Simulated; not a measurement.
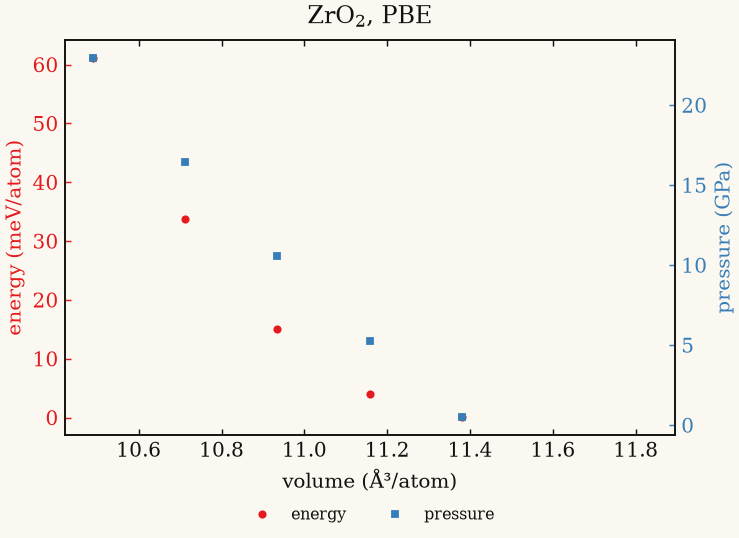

The picture above shows the energy and pressure against volume for ZrO₂, space group P4_2/nmc (No. 137).

Structure:
```
CELL_PARAMETERS angstrom
3.59610 0.00000 0.00000
0.00000 3.59610 0.00000
0.00000 0.00000 5.17700
ATOMIC_POSITIONS crystal
Zr 0.50000 0.50000 0.50000
Zr 0.00000 0.00000 0.00000
O 0.50000 0.00000 0.79700
O 0.50000 0.00000 0.29700
O 0.00000 0.50000 0.70300
O 0.00000 0.50000 0.20300
```

Method: plane-wave DFT, no spin polarisation; energies at scaled volumes of the given cell, shape and fractions fixed, counted from the fit's minimum, third-order Birch-Murnaghan fit. Level: PBE.

- k mesh: 7×7×5
- occupations: Fermi–Dirac
- smearing width: 0.05 eV
- potentials: built-in PAW large core
- wave cutoff: 420 eV
- density cutoff: 1680 eV

The points at volume 11.60 Å³/atom and 11.83 Å³/atom are left out of the plot. What values does the calculation give there?

```
volume (Å³/atom)  energy (meV/atom)  pressure (GPa)
           11.60               2.40           -3.84
           11.83              10.53           -7.74
```

Keep in mind: the atomic fractions, and in a volume scan the shape, are frozen while scaling, which makes layered, chain and framework solids too stiff.

Timing: the PBE equation of state behind this (6 atoms in its input) took 14 s of wall time on 2 threads of AMD EPYC 7R43 (Zen 3). The host was shared, and the program was a development build.
